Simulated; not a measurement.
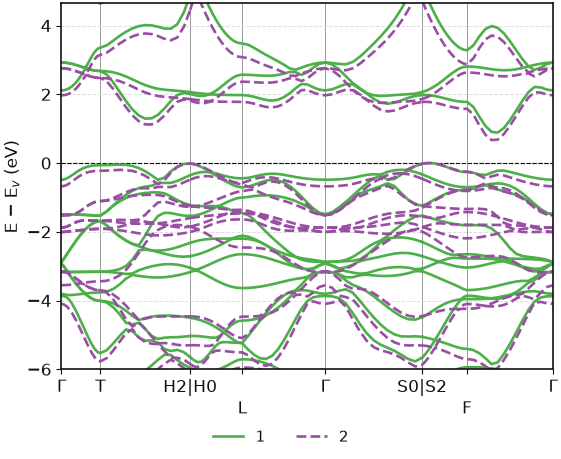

Band structures of CuRhO2, space group R-3m (No. 166), 4 atoms in the cell, by two methods on the same cell. Each is counted from its own valence-band top.

**Which curve is which? The methods: PBEsol, PBE+U (4 eV).**

1 is PBE+U (4 eV); 2 is PBEsol. PBE+U (4 eV) gives a gap of 0.89 eV along the path and PBEsol gives a gap of 0.67 eV along the path.

Settings. PBE+U (4 eV): DFT PBE+U, scalar-relativistic, plane waves, PAW, Ueff = 4 eV on Cu d, spin-polarised, 12×12×12 k mesh, 420 eV cutoff, Gaussian smearing of 0.02 eV. PBEsol: DFT PBEsol, scalar-relativistic, plane waves, PAW, no spin polarisation, 12×12×12 k mesh, 420 eV cutoff.

The run may have settled in a state above the lowest, so this need not be the ground state. The atoms aren't at rest in this cell (largest force 0.4 eV/Å), so the relaxed material can differ. Some starting moments didn't survive the run.

Wall times with 4 atoms in the input: PBEsol single point, 61 s; PBE+U single point, 2.3 min. They ran on one thread of Intel Xeon Platinum 8559C (Emerald Rapids). This isn't a like-for-like benchmark. The hosts were shared with other jobs. The program was a development build.
